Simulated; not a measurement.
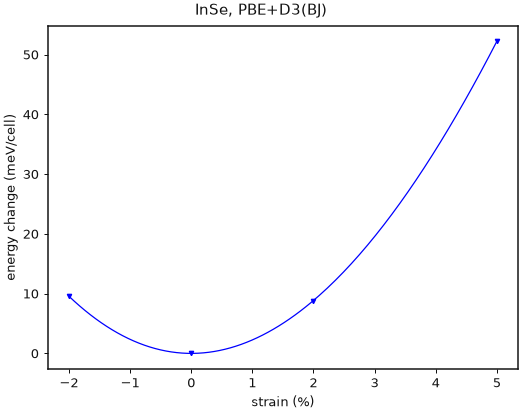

Plotted: energy change against strain for InSe (a slab or sheet, periodic in two directions).

Cell as given: a = 4.027 Å, b = 4.027 Å, c = 36.721 Å, α = 90.00°, β = 90.00°, γ = 120.00°; 4 atoms.

Calculation: a free-standing sheet under strain in its plane, atoms relaxed at each strain, energy counts from the given unstrained cell, the sheet is isolated along c, plane waves with PAW datasets, Γ-centred k mesh. Level: PBE with D3(BJ), no spin polarisation.

```tsv
setting	value
wave cutoff	420 eV
k mesh	12×12×1
occupations	Gaussian
smearing width	0.02 eV
boundary	isolated
strain kind	along x
```

Give the values behind the plot as a table.

```
strain (%)  energy change (meV/cell)
        -2                      9.57
         0                      0.00
         2                      8.85
         5                     52.22
```

Limits of the calculation: structure snapped to symmetry; xc potential rough in thin density.

Wall time of the runs with 4 atoms in the input: PBE+D3(BJ) cell relaxation, 66 s; PBE+D3(BJ) relaxation (3 runs), 1.9 to 2.1 min each. They ran on 2 threads of Intel Xeon 6975P-C (Granite Rapids). The times give a sense of scale, and aren't a controlled comparison. The hosts were shared, and the program was a development build.
